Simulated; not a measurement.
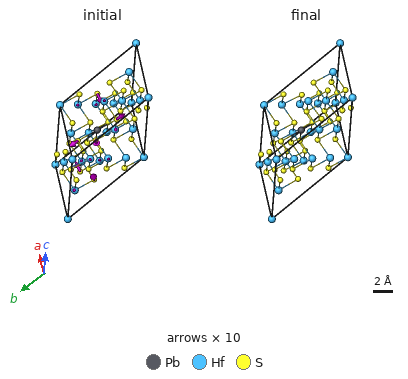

The structure of a defect cell of composition Hf15PbS32 before (left) and after (right) a relaxation, at one scale. The purple arrows give the displacements, 10 times their true length.

A ball-and-stick model of the cell of the calculation, seen from a free direction.

Case: Pb on a Hf site (a), charge +0, atoms relaxed at the host's cell.

All numbers below come from DFT PBE+D3(BJ), scalar-relativistic, plane waves, PAW. Set-up: plane-wave cutoff 420 eV; k-point mesh 2 × 2 × 2; occupations gaussian; smearing width 0.01 eV; mesh shifted by (0.5, 0.5, 0.5); no spin polarisation; atoms relaxed in a fixed cell; force threshold 0.025 eV/Å; at most 45 steps.

Question: What changed between the two?

Answer: Over 4 geometry steps the energy falls by 0.432 eV per cell of the calculation. The largest force component goes from 0.94 to 0.0079 eV/Å. The largest moves, 0.13 Å, are those of S atoms. By element the largest moves are S 0.13 Å, Hf 0.03 Å. Pb stays in place. The cell doesn't change. Near-neighbour distances that change, for instance: Pb–S 2.541 → 2.670 Å, Hf–S 2.541 → 2.533 Å. Bond angles that change, for instance: S–Hf–S 89.6° → 94.3°, S–Hf–S 90.4° → 87.7°, Pb–S–Hf 90.4° → 88.3°. The run took 110 s on 4 threads of Intel(R) Xeon(R) 6975P-C (Granite Rapids), on a shared host, peak memory 6.2 GiB.
